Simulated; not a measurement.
# SiO2: what the fields show

Input file:

```
crystal:
  lattice:
    - [-2.837898, 2.837898, 5.66021]
    - [2.837898, -2.837898, 5.66021]
    - [2.837898, 2.837898, -5.66021]
  atoms:
    - { symbol: Si, position: [0.875, 0.263618, 0.888618] }
    - { symbol: Si, position: [0.013618, 0.625, 0.888618] }
    - { symbol: Si, position: [0.736382, 0.125, 0.111382] }
    - { symbol: Si, position: [0.375, 0.986382, 0.111382] }
    - { symbol: O, position: [0.633727, 0.133727, 0.5] }
    - { symbol: O, position: [0.467877, 0.967877, 0.935754] }
    - { symbol: O, position: [0.032123, 0.532123, 0.064246] }
    - { symbol: O, position: [0.116273, 0.116273, 0.0] }
    - { symbol: O, position: [0.883727, 0.883727, 0.0] }
    - { symbol: O, position: [0.866273, 0.366273, 0.5] }
    - { symbol: O, position: [0.282123, 0.717877, 0.0] }
    - { symbol: O, position: [0.717877, 0.282123, 0.0] }
hamiltonian:
  xc: pbe
  pseudopotentials: { kind: paw }
  dispersion: d3bjatm
kpoints:
  mp_grid: { grid: [7, 7, 7] }
scf:
  occupations: { method: fermi_dirac, width: 0.05 }
output:
  forces: true
  stress: true
  eigenvalues: true
  write_density: true
  write_potential: true
  elf: true
  volumetric_format: npy
relax:
  f_tol: 0.01
  max_steps: 40
  cell: { stress_tol: 0.05 }
```

Command:

```sh
dft run input.yaml --threads 4 --pin off --max-ram 11264MiB --backend cpu --events-out ev --progress --plain --runs-dir out
```

Below, planes, directions and counts refer to the conventional cell (a = 5.63 Å, b = 5.63 Å, c = 11.28 Å, α = 90.00°, β = 90.00°, γ = 90.00°).

The fields are those of the run's last geometry, not of the input's.

Space group I4₁22; a cell that goes back to a database of computed crystals (as listed there, or changed since), not necessarily the ambient phase.

Level of theory: Kohn-Sham DFT of a periodic cell, PBE with D3(BJ)-ATM, built-in PAW.

Core electrons are frozen (PAW), and the valence fields are smoothed inside the atomic spheres.

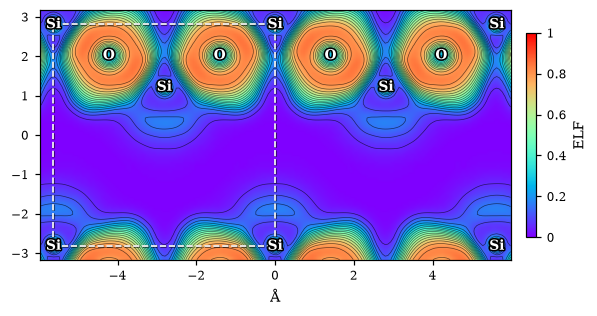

Figure 1. ELF on the (001) plane of the conventional cell.

Interpret the plot.

The plane passes through Si and O nuclei. Si–O (1.62 Å): the ELF peaks at about 0.85 between the atoms; a short, strongly polar bond.

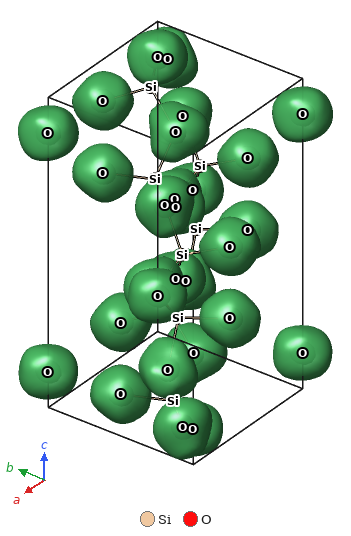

Figure 2. Isosurface of the electron localisation function at 0.7 (green), seen at an oblique angle. Core shells and regions of very low density are left out. Sticks mark near contacts.

What do the ELF domains correspond to?

The ELF exceeds this value in 16 regions on O in which the atom's valence shell and bonds are merged, counted in one cell of 24 atoms. Regions shared between cells count once.

Metal or insulator at this level of theory?

It is gapped, with a Kohn–Sham gap of 4.8 eV on the k-point mesh (the band edges may lie off the mesh, which would make the gap smaller).

The run behind this (12 atoms in its input) took 63 s (wall time) on 4 threads of Arm Neoverse V2, with a peak memory of 0.62 GiB. The host was shared, so the time is rough. The program was a development build.
